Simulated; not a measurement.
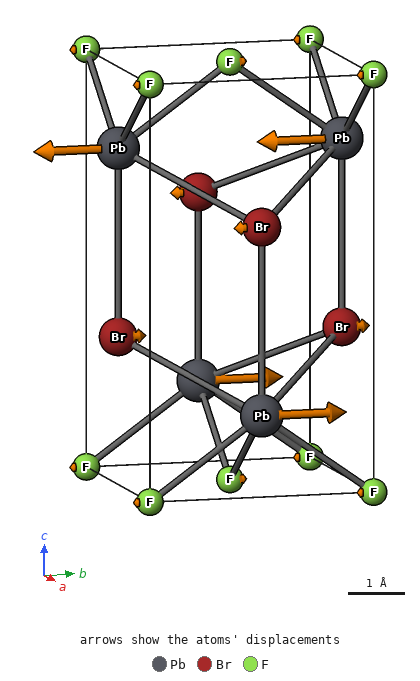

The lowest optical mode of a crystal of PbBrF, space group P4/nmm (No. 129), at the zone centre. Displacements are drawn as orange arrows; their common scale and sign are arbitrary. The picture is a ball-and-stick view of the cell of the calculation, seen slightly off an axis.

These are results of an electronic-structure code, DFT PBE+D3(BJ), scalar-relativistic, plane waves, PAW, not measurements. Set-up: plane-wave cutoff 420 eV; k-point mesh 6 × 6 × 4; occupations gaussian; smearing width 0.05 eV; no spin polarisation.

Frequencies are those without the non-analytic (LO–TO) term.

Question: Is the structure stable against all modes at this point?

Answer: Yes: this softest mode has a real frequency, and so have all others here. That speaks for this wave vector alone: the rest of the zone isn't judged here. This is the E_g mode (doubly degenerate; one member of the set is drawn) at 40 cm⁻¹, the lowest optical level, Raman-active by symmetry. All motion is along b; atoms of one kind move against one another, with no net shift of any sublattice; the kinetic energy is shared as Pb 98 %, Br 2 %.

Time and hardware: the PBE+D3(BJ) phonon run behind this took 1.7 min of wall time on 2 threads of Arm Neoverse N1, with a peak memory of 0.57 GiB. Launch command: `dft run input.yaml --threads 2 --pin off --max-ram 5120MiB --backend cpu --events-out ev --progress --plain --runs-dir out`. The host was shared, so the time is rough. The program was a development build.
